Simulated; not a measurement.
The structure in question:

```
Mn Al
1.0
     5.71084    0.00000    0.00000
     0.00000    5.71084    0.00000
     0.00000    0.00000    5.71084
Mn Al
12 4
Direct
  0.25000 0.25000 0.75000
  0.25000 0.75000 0.75000
  0.00000 0.00000 0.00000
  0.25000 0.75000 0.25000
  0.25000 0.25000 0.25000
  0.00000 0.50000 0.50000
  0.75000 0.25000 0.25000
  0.75000 0.75000 0.25000
  0.50000 0.00000 0.50000
  0.75000 0.75000 0.75000
  0.75000 0.25000 0.75000
  0.50000 0.50000 0.00000
  0.50000 0.00000 0.00000
  0.50000 0.50000 0.50000
  0.00000 0.00000 0.50000
  0.00000 0.50000 0.00000
```

> What does this file describe?

It has the composition Mn₃Al. Symmetry: Fm-3m (No. 225), face-centred cubic lattice. Prototype: D0₃ (BiF₃ or Fe₃Al type). Counting shared atoms by their share gives 12 Mn, 4 Al, or 16 atoms. The Al atoms are each bonded to eight Mn in a cubic arrangement at 2.47 Å. Mn takes two kinds of site: 8c with four Mn and four Al in a cubic arrangement (2.47 Å to Mn, 2.47 Å to Al); 4a with eight Mn in a cubic arrangement at 2.47 Å. Not all metal-metal contacts are counted. The bonds build a three-dimensional framework.

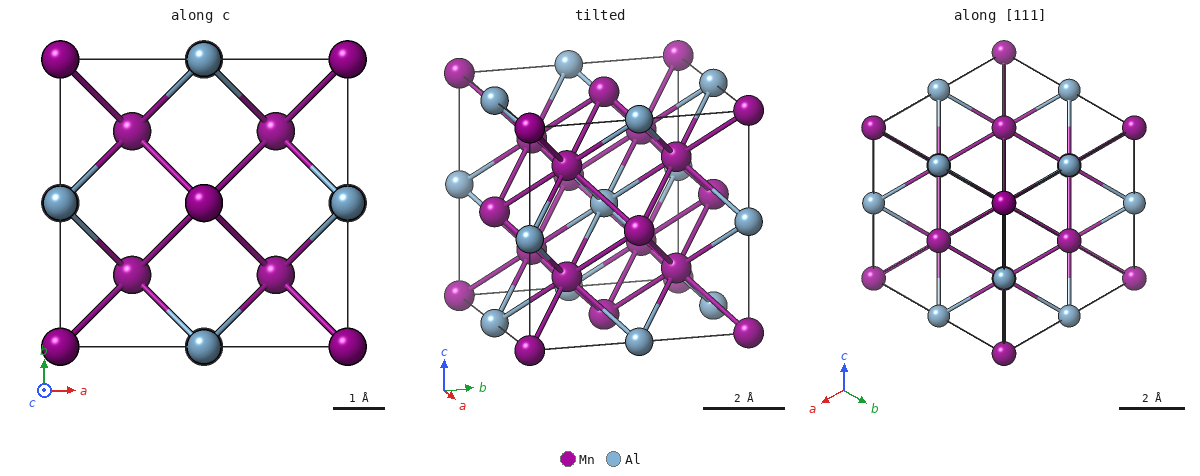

Ball-and-stick model, viewed along the c axis, slightly off an axis and along [111]. The conventional unit cell is drawn as a box. Colours: manganese pink, aluminium light blue.

Its origin is a structure listed in the Materials Project. It is drawn as it came out of a relaxation with the program, DFT PBE, scalar-relativistic, plane waves, PAW.

The PBE cell relaxation behind this (4 atoms in its input) needed 1.7 min of wall time on one thread of Arm Neoverse V2, with a peak memory of 0.52 GiB. The command was `dft run input.yaml --threads 1 --pin off --max-ram 2560MiB --backend cpu --events-out ev --progress --plain --runs-dir out`. The host was shared, so the time is rough. The program was a development build.
